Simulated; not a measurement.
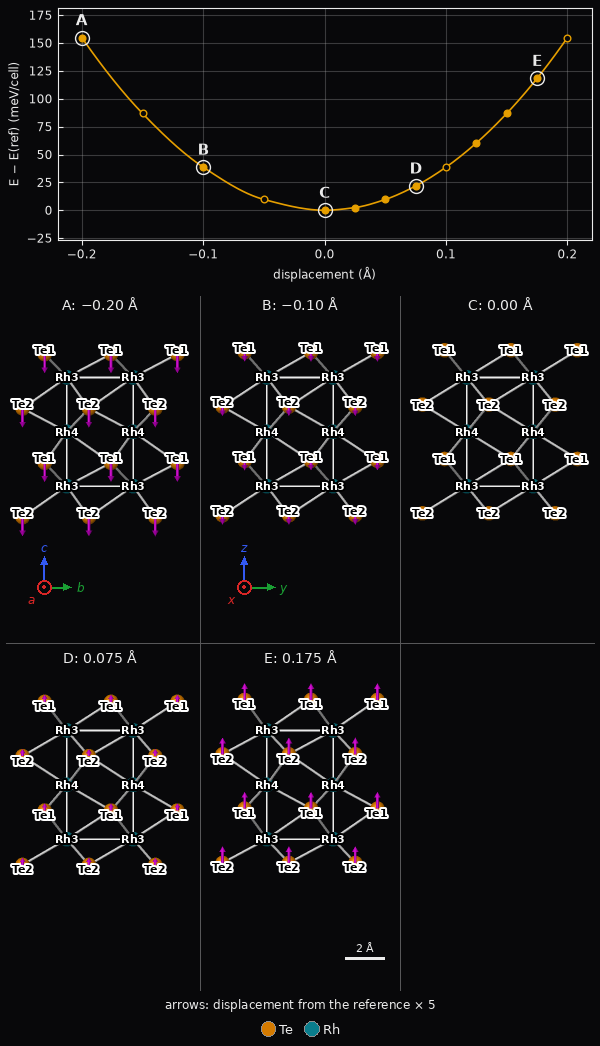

Solid TeRh (P6_3/mmc): the whole Te sublattice is shifted rigidly, along Cartesian [0 0 1], all else fixed. The lettered frames are marked on the plot. Hollow markers are points alike by symmetry, not computed again. Style: ball-and-stick. Shown: the cell of the calculation, along the a axis. Purple arrows: displacements from the reference.

Computed with an electronic-structure code, DFT r2SCAN, scalar-relativistic, plane waves, PAW. Set-up: plane-wave cutoff 500 eV; k-point mesh 12 × 12 × 8; occupations gaussian; smearing width 0.15 eV; no spin polarisation. Energies (free energies at the smearing named) are counted from the cell as listed in its source, which wasn't relaxed.

> Read off the main features of the energy profile.

The lowest computed point lies at the displacement 0.00 Å (0.0 meV/cell). A fit over the points gives a curvature at zero of about 7.8 eV/Å² per cell. The well is symmetric. At the highest point the shortest interatomic distance is 2.60 Å, against 2.70 Å in the reference. The distortion takes the space group from P6_3/mmc to P6_3mc.

Time and hardware: 9 of the runs behind this (r2SCAN single point; inputs of 4 atoms) needed 45 s to 1.7 min of wall time each (median 76 s), on one thread of Arm Neoverse V1. The hosts were shared, and the program was a development build.
